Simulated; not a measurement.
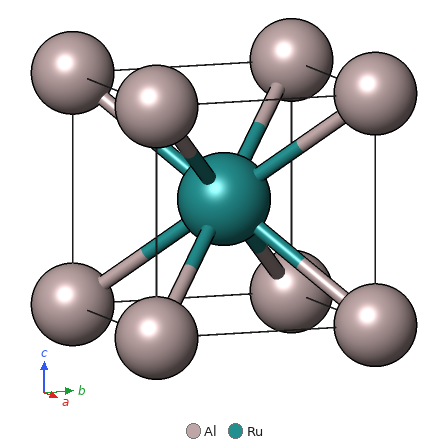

System: AlRu, space group Pm-3m (No. 221). The picture shows the cell.

Structure:
```yaml
crystal:
  lattice:
    - [2.98250, 0.00000, 0.00000]
    - [0.00000, 2.98250, 0.00000]
    - [0.00000, 0.00000, 2.98250]
  atoms:
    - { symbol: Al, position: [0.00000, 0.00000, 0.00000] }
    - { symbol: Ru, position: [0.50000, 0.50000, 0.50000] }
```

One of the inputs:
```
crystal:
  lattice:
    - [2.98249544, 0.0, 0.0]
    - [0.0, 2.98249544, 0.0]
    - [0.0, 0.0, 2.98249544]
  atoms:
    - { symbol: Al, position: [0.0, 0.0, 0.0] }
    - { symbol: Ru, position: [0.5, 0.5, 0.5] }
basis:
  ecutwfc: 500
kpoints:
  mp_grid: { grid: [18, 18, 18] }
hamiltonian:
  xc: r2scan
scf:
  occupations: { method: gaussian, width: 0.1 }
output:
  forces: true
  stress: true
  eigenvalues: true
```

Launched with:
```bash
dft run input.yaml --threads 1 --pin off --max-ram 2560MiB --backend cpu --events-out ev --progress --plain --runs-dir out
```

Computed with an electronic-structure code: energy, stress and cell of a relaxed crystal along a series of strains, atoms and what the cell freedom names relaxed within the symmetry; stress is positive in compression; plane waves with PAW datasets, Γ-centred k mesh; energies extrapolated to zero smearing. Level: r2SCAN, no spin polarisation.

wave cutoff 500 eV; k mesh 18×18×18; occupations Gaussian; smearing width 0.1 eV; strain kind isotropic; cell freedom cell held, all vectors scaled.

The stress yy equals the stress xx; the stress zz equals the stress xx.

What does the calculation give for the energy change, volume change and stress xx against strain? The strain takes the values −4.5, −3.0, −1.5, 0.0, 1.5, 3.0, 4.5 %.

The energy rises on both sides of the starting structure, which is therefore the lowest of these points. The energy change is 193 meV/atom at strain −4.5 % and 145 meV/atom at 4.5 %; the lowest computed point is at strain 0.0 % (0 meV/atom), in a single well. The volume change rises from −12.90 % at strain −4.5 % to 14.12 % at 4.5 %. The stress xx falls from 41.02 GPa at strain −4.5 % to −21.89 GPa at 4.5 %, and changes sign near 0.0 %. The solid is metallic at every point.

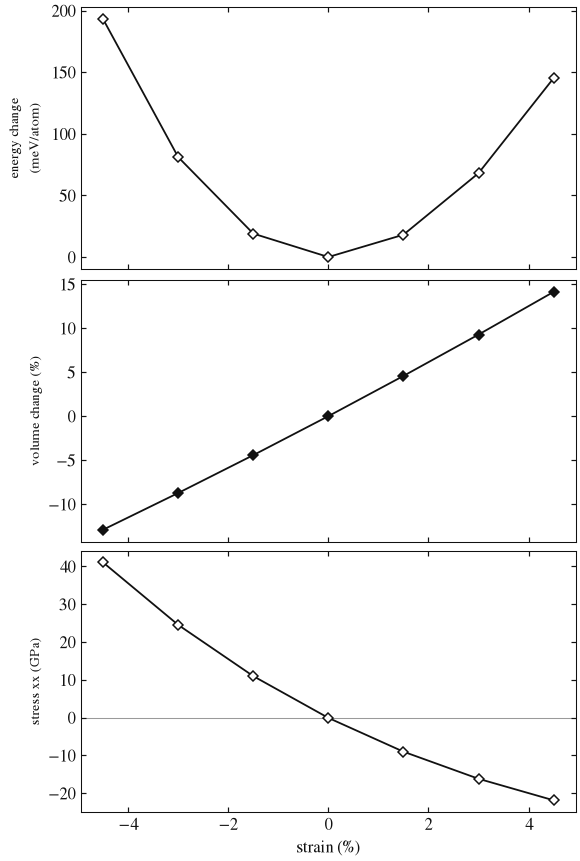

Run times: 7 timed runs behind this (r2SCAN single point; inputs of 2 atoms) took 8.6 to 12 s of wall time each (median 8.8 s), on one thread of Arm Neoverse V1 or Arm Neoverse V2. The hosts were shared with other jobs. The program was a development build.
